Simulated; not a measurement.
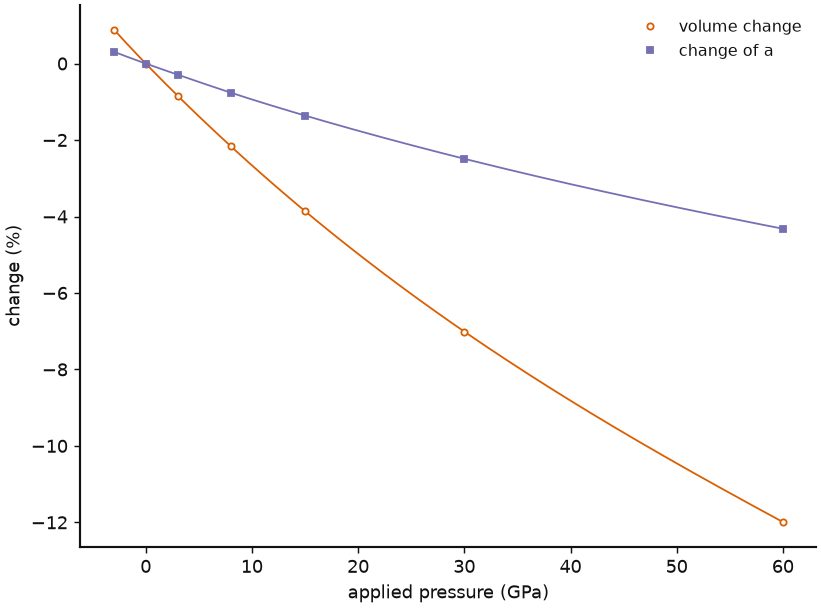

The picture above shows the volume change and change of a against applied pressure for Ru, space group P6_3/mmc (No. 194).

Cell as given: a = 2.689 Å, b = 2.689 Å, c = 4.252 Å, α = 90.00°, β = 90.00°, γ = 120.00°; 2 atoms.

Computed with an electronic-structure code: volume, enthalpy and cell of a crystal along a series of hydrostatic pressures at zero temperature, keeping its symmetry; changes are against the given cell; the k mesh follows the cell and the gap; plane waves with PAW datasets, Γ-centred k mesh. Level: PBEsol, no spin polarisation.

- wave cutoff: 420 eV
- occupations: Gaussian
- k mesh at zero pressure: 18×18×10
- smearing width at zero pressure: 0.1 eV

The change of b equals the change of a.

**Read off the course of the volume change.**

It falls from 0.89 % at applied pressure −3 GPa to −11.99 % at 60 GPa.

**What does the change of a do across the range?**

It falls from 0.31 % at applied pressure −3 GPa to −4.32 % at 60 GPa.

**Is there a gap?**

No, the levels on the k mesh show a metal at every point.

Time and hardware: 7 timed runs behind this (inputs of 2 atoms) needed 30 to 62 s of wall time each (median 45 s), on one thread of Arm Neoverse V1 or Intel Xeon at 2.5 GHz (Skylake/Cascade Lake). Of these: PBEsol cell relaxation, 30 s. The hosts were shared, so the times are rough. The program was a development build.
